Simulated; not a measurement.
Run report: TaSi2, geometry relaxation (part 2 of 2)

TaSi2 (P6₄22, 9 atoms in the cell); DFT PBE, scalar-relativistic, plane waves, PAW, no spin polarisation; cutoff 420 eV, 12×12×6 k-mesh, Gaussian smearing of 0.1 eV. The structure derives from an entry of the Crystallography Open Database.

Geometry of the input (Å; fractional positions):
```
4.7839  0.0000  0.0000
-2.3920  4.1430  0.0000
0.0000  0.0000  6.5700
Ta 0.5000  0.0000  0.0000
Ta 0.5000  0.5000  0.6667
Ta 0.0000  0.5000  0.3333
Si 0.1590  0.3179  0.0000
Si 0.8410  0.1590  0.6667
Si 0.6821  0.8410  0.3333
Si 0.8410  0.6821  0.0000
Si 0.1590  0.8410  0.6667
Si 0.3179  0.1590  0.3333
```

### Output, continued
```
--- Forces (eV/Å), atoms counted from 1 ---
  atom   1  Ta     0.00000000    -0.00000000    -0.00000000
  atom   2  Ta     0.00000000     0.00000000     0.00000000
  atom   3  Ta    -0.00000000     0.00000000     0.00000000
  atom   4  Si     0.00000000     0.00105297    -0.00000000
  atom   5  Si    -0.00091190     0.00052648     0.00000000
  atom   6  Si    -0.00091190    -0.00052648    -0.00000000
  atom   7  Si    -0.00000000    -0.00105297    -0.00000000
  atom   8  Si     0.00091190    -0.00052648     0.00000000
  atom   9  Si     0.00091190     0.00052648    -0.00000000
  max |Σ_I F_I| component: 1.94e-17 eV/Å
--- Stress (GPa, compression-positive) ---
        0.011127      -0.000000      -0.000000
       -0.000000       0.011127       0.000000
        0.000000       0.000000       0.006904
  P = ⅓ Tr σ = 0.0097 GPa (0.097 kbar)
--- Band table (eV; the first three rows and the last of 76) ---
  k-point 0: bands = ["-52.7135", "-52.6992", "-52.6992", "-19.3887", "-19.3865", "-19.3865", "-19.3222", "-19.3222", "-19.2322", "-19.2278", "-19.2251", "-19.2251", "1.6888", "4.9765", "4.9765", "8.5017", "9.0114", "9.0114", "9.2001", "9.2001", "10.1784", "11.1670", "11.1670", "11.5285", "12.4415", "12.4415", "12.5020", "12.5020", "12.5370", "12.8132", "12.8132", "13.4859", "15.7121", "17.9161", "17.9161", "18.3165", "18.4594", "18.4870", "18.8073", "18.8073", "18.9211"]
  k-point 1: bands = ["-52.7129", "-52.7023", "-52.6966", "-19.4112", "-19.3842", "-19.3552", "-19.3249", "-19.3242", "-19.2389", "-19.2386", "-19.2296", "-19.2095", "1.7965", "4.1067", "5.8442", "8.5930", "8.7424", "9.1031", "9.3294", "9.5591", "10.1450", "10.3066", "10.9213", "11.2326", "12.2872", "12.5284", "12.6466", "12.7496", "12.7965", "12.8952", "13.3383", "13.4338", "16.0768", "17.3168", "17.8671", "18.2561", "18.4838", "18.4868", "18.7190", "18.8727", "18.9370"]
  k-point 2: bands = ["-52.7112", "-52.7056", "-52.6950", "-19.4269", "-19.3715", "-19.3355", "-19.3279", "-19.3205", "-19.2580", "-19.2435", "-19.2345", "-19.1980", "2.1143", "3.3042", "6.6254", "8.5654", "8.8542", "9.2133", "9.2249", "9.6369", "10.0471", "10.2951", "10.3401", "10.6307", "12.2500", "12.4628", "12.5967", "12.7636", "12.8740", "13.0335", "13.3226", "14.7590", "16.6121", "17.4770", "17.4973", "17.9001", "18.3863", "18.4124", "18.6175", "18.8607", "18.8922"]
  k-point 75: bands = ["-52.7086", "-52.7015", "-52.7015", "-19.4272", "-19.4028", "-19.4028", "-19.3021", "-19.3021", "-19.2530", "-19.2229", "-19.2229", "-19.2048", "4.5692", "4.5692", "5.1432", "6.0032", "6.0032", "7.1027", "9.7791", "10.2020", "10.2020", "10.4514", "12.2097", "12.2097", "12.4274", "12.4274", "12.4580", "12.6280", "14.2362", "14.2362", "14.8302", "14.8302", "15.9058", "16.5319", "16.5319", "17.2399", "17.7739", "17.7739", "18.3685", "18.4495", "18.4495"]
--- Relaxed structure (4 steps of the walk, 4 accepted, 1 SCFs on fresh bases) ---
  F+E_penalty+E_count = -33615.92740701 eV   max|allowed force component| = 1.053e-3 eV/Å   (the final SCF, on the basis selected at the relaxed cell)
  cell:  # Å, volume = 131.9443 Å³
    - [4.805640174435137, -2.899873369026951e-11, 7.271028632472833e-34]
    - [-2.4028200871924548, 4.16180647252241, -2.5860317316364466e-34]
    - [4.992856611264031e-34, 3.32857107417602e-34, 6.59716902760209]
  atoms:
    - { symbol: Ta, position: [0.5000000000000001, -7.269340771298434e-21, -1.159667355458941e-34] }
    - { symbol: Ta, position: [0.5, 0.5, 0.6666666666666665] }
    - { symbol: Ta, position: [-2.7755575615628914e-17, 0.5000000000000001, 0.33333333333333326] }
    - { symbol: Si, position: [0.15891455468912974, 0.31782910937825953, -1.397843623315049e-34] }
    - { symbol: Si, position: [0.8410854453108705, 0.15891455468912977, 0.6666666666666665] }
    - { symbol: Si, position: [0.6821708906217405, 0.8410854453108704, 0.33333333333333326] }
    - { symbol: Si, position: [0.8410854453108703, 0.6821708906217405, -1.0619540148000255e-34] }
    - { symbol: Si, position: [0.15891455468912974, 0.8410854453108705, 0.6666666666666665] }
    - { symbol: Si, position: [0.31782910937825953, 0.15891455468912977, 0.33333333333333326] }
```

### Trajectory as extended XYZ (Å, eV, eV/Å), 5 frames, from step=1 to step=5
```
9
Lattice="4.7839 0.0000 0.0000 -2.3920 4.1430 0.0000 0.0000 0.0000 6.5700" Properties=species:S:1:pos:R:3:forces:R:3 step=1 energy=-33615.91394 pressure_GPa=2.52
Ta    2.3920    0.0000    0.0000    0.0000   0.0000   0.0000
Ta    1.1960    2.0715    4.3800    0.0000   0.0000   0.0000
Ta   -1.1960    2.0715    2.1900    0.0000   0.0000   0.0000
Si    0.0000    1.3172    0.0000    0.0000  -0.0052   0.0000
Si    3.6432    0.6586    4.3800    0.0045  -0.0026   0.0000
Si    1.2512    3.4844    2.1900    0.0045   0.0026   0.0000
Si    2.3920    2.8258    0.0000    0.0000   0.0052   0.0000
Si   -1.2512    3.4844    4.3800   -0.0045   0.0026   0.0000
Si    1.1407    0.6586    2.1900   -0.0045  -0.0026   0.0000
9
Lattice="4.8234 0.0000 0.0000 -2.4117 4.1771 0.0000 0.0000 0.0000 6.6067" Properties=species:S:1:pos:R:3:forces:R:3 step=2 energy=-33615.91992 pressure_GPa=-1.55
Ta    2.4117    0.0000    0.0000    0.0000   0.0000   0.0000
Ta    1.2058    2.0886    4.4045    0.0000   0.0000   0.0000
Ta   -1.2058    2.0886    2.2022    0.0000   0.0000   0.0000
Si    0.0000    1.3230    0.0000    0.0000   0.0551   0.0000
Si    3.6776    0.6615    4.4045   -0.0477   0.0275   0.0000
Si    1.2660    3.5157    2.2022   -0.0477  -0.0275   0.0000
Si    2.4117    2.8542    0.0000    0.0000  -0.0551   0.0000
Si   -1.2660    3.5157    4.4045    0.0477  -0.0275   0.0000
Si    1.1457    0.6615    2.2022    0.0477   0.0275   0.0000
9
Lattice="4.8061 0.0000 0.0000 -2.4031 4.1622 0.0000 0.0000 0.0000 6.5969" Properties=species:S:1:pos:R:3:forces:R:3 step=3 energy=-33615.92685 pressure_GPa=-0.02
Ta    2.4031    0.0000    0.0000    0.0000   0.0000   0.0000
Ta    1.2015    2.0811    4.3979    0.0000   0.0000   0.0000
Ta   -1.2015    2.0811    2.1990    0.0000   0.0000   0.0000
Si    0.0000    1.3225    0.0000    0.0000   0.0059   0.0000
Si    3.6608    0.6612    4.3979   -0.0051   0.0030   0.0000
Si    1.2578    3.5010    2.1990   -0.0051  -0.0030   0.0000
Si    2.4031    2.8398    0.0000    0.0000  -0.0059   0.0000
Si   -1.2578    3.5010    4.3979    0.0051  -0.0030   0.0000
Si    1.1453    0.6612    2.1990    0.0051   0.0030   0.0000
9
Lattice="4.8056 0.0000 0.0000 -2.4028 4.1618 0.0000 0.0000 0.0000 6.5972" Properties=species:S:1:pos:R:3:forces:R:3 step=4 energy=-33615.92686 pressure_GPa=0.00
Ta    2.4028    0.0000    0.0000    0.0000   0.0000   0.0000
Ta    1.2014    2.0809    4.3981    0.0000   0.0000   0.0000
Ta   -1.2014    2.0809    2.1991    0.0000   0.0000   0.0000
Si    0.0000    1.3227    0.0000    0.0000   0.0010   0.0000
Si    3.6601    0.6614    4.3981   -0.0009   0.0005   0.0000
Si    1.2573    3.5004    2.1991   -0.0009  -0.0005   0.0000
Si    2.4028    2.8391    0.0000    0.0000  -0.0010   0.0000
Si   -1.2573    3.5004    4.3981    0.0009  -0.0005   0.0000
Si    1.1455    0.6614    2.1991    0.0009   0.0005   0.0000
9
Lattice="4.8056 0.0000 0.0000 -2.4028 4.1618 0.0000 0.0000 0.0000 6.5972" Properties=species:S:1:pos:R:3:forces:R:3 step=5 energy=-33615.92741 pressure_GPa=0.01
Ta    2.4028    0.0000    0.0000    0.0000   0.0000   0.0000
Ta    1.2014    2.0809    4.3981    0.0000   0.0000   0.0000
Ta   -1.2014    2.0809    2.1991    0.0000   0.0000   0.0000
Si    0.0000    1.3227    0.0000    0.0000   0.0011   0.0000
Si    3.6601    0.6614    4.3981   -0.0009   0.0005   0.0000
Si    1.2573    3.5004    2.1991   -0.0009  -0.0005   0.0000
Si    2.4028    2.8391    0.0000    0.0000  -0.0011   0.0000
Si   -1.2573    3.5004    4.3981    0.0009  -0.0005   0.0000
Si    1.1455    0.6614    2.1991    0.0009   0.0005   0.0000
```

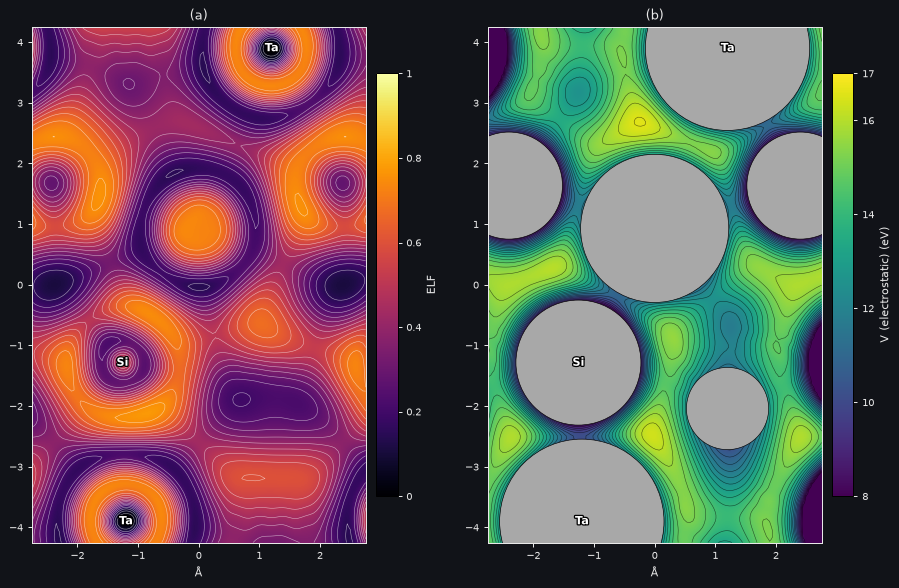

Figure 1. (a) electron localisation function; (b) electrostatic potential (local pseudopotential plus Hartree) felt by an electron on the (101) plane of the conventional cell. Grey discs, where drawn, cover atomic cores. Ta–Si (2.62 Å): the ELF is about 0.40 at the midpoint. The strong features right at Ta lie inside the PAW spheres (semicore, d or f shells) and say nothing about bonding. Outside the cores the potential energy rises away from the atoms and is highest about 1.6 Å from the nearest atoms; outside the discs it spans about 9 eV, and its zero is arbitrary. The plotted fields are those of the smooth pseudo-waves, so they aren't physical inside the PAW spheres.

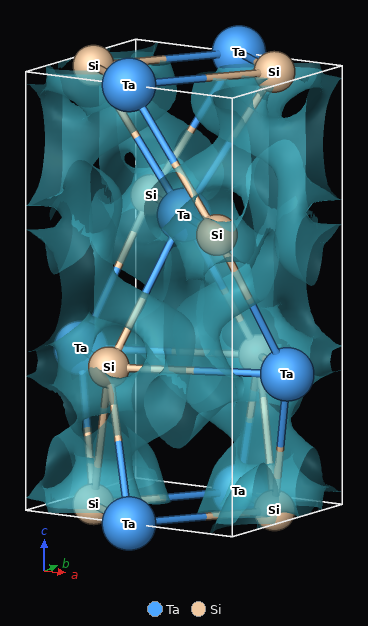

Figure 2. Isosurface of the electron localisation function at 0.6 (cyan), seen slightly off an axis. Only the valence region is drawn (cores and ρ < 0.01 e/Å³ removed). Sticks mark near contacts. The outline is the cell set on symmetry axes. The ELF exceeds this value in channels that run through the cell in one direction, counted in one cell of 9 atoms.  Values along some short contacts: Si–Si (2.57 Å): the ELF peaks at about 0.75 between the atoms, which marks a shared electron pair. Ta–Si (2.62 Å): the ELF is about 0.40 at the midpoint.

### Summary

```csv
quantity,value
outcome,converged
space group (tolerance 0.01 Å),P6₄22 (181)
electrons treated,63
free energy,−33615.9274 eV
Fermi energy,14.984 eV
gap on the k-point mesh,none (metallic)
pressure,0.01 GPa
final volume,131.94 Å³
largest force (length of the vector) at the end,0.001 eV/Å
final cell,"a = 4.806 Å, b = 4.806 Å, c = 6.597 Å, α = 90.00°, β = 90.00°, γ = 120.00°"
hardware,"4 threads of Intel Xeon @ 2.50GHz (Skylake/Cascade Lake), 32 GiB of memory available, shared host"
wall time,45 s (CPU time 3 min)
peak memory,0.72 GiB
```

### Notes

Spin–orbit coupling is left out, which matters for Ta.
